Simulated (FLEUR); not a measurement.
System: TiAl, space group P4/mmm (No. 123).

Structure:
```yaml
crystal:
  lattice:
    - [2.83730, 0.00000, 0.00000]
    - [0.00000, 2.83730, 0.00000]
    - [0.00000, 0.00000, 4.05910]
  atoms:
    - { symbol: Ti, position: [0.00000, 0.00000, 0.00000] }
    - { symbol: Al, position: [0.50000, 0.50000, 0.50000] }
```

How it was computed, with FLEUR MaX-R8.1 (later development tree): all-electron LAPW DFT, no spin polarisation; energies at scaled volumes of the given cell, shape and fractions fixed, counted from the fit's minimum, third-order Birch-Murnaghan fit. Level: r2SCAN.

- k mesh: 9×9×7
- occupations: Fermi–Dirac
- smearing width: 0.05 eV
- potentials: all electron
- program settings: basis FLAPW, kmax 4.1 1/bohr

What does the calculation give for the energy against volume? The volume takes the values 15.36, 15.68, 16.34, 16.99, 17.32 Å³/atom.

A third-order Birch–Murnaghan fit gives V0 = 16.07 Å³/atom, B0 = 121 GPa and B′ = 4.0. The energy is 12.92 meV/atom at volume 15.36 Å³/atom and 32.13 meV/atom at 17.32 Å³/atom; the lowest computed point is at volume 16.34 Å³/atom (1.60 meV/atom), and no other minimum shows among the points.

| volume (Å³/atom) | energy (meV/atom) |
| --- | --- |
| 15.36 | 12.92 |
| 15.68 | 3.69 |
| 16.34 | 1.60 |
| 16.99 | 18.06 |
| 17.32 | 32.13 |

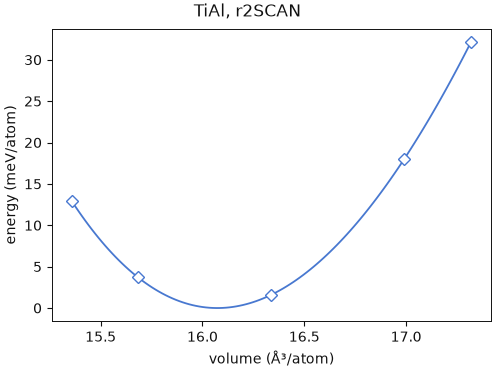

Keep in mind: the atomic fractions, and in a volume scan the shape, are frozen while scaling, which makes layered, chain and framework solids too stiff.
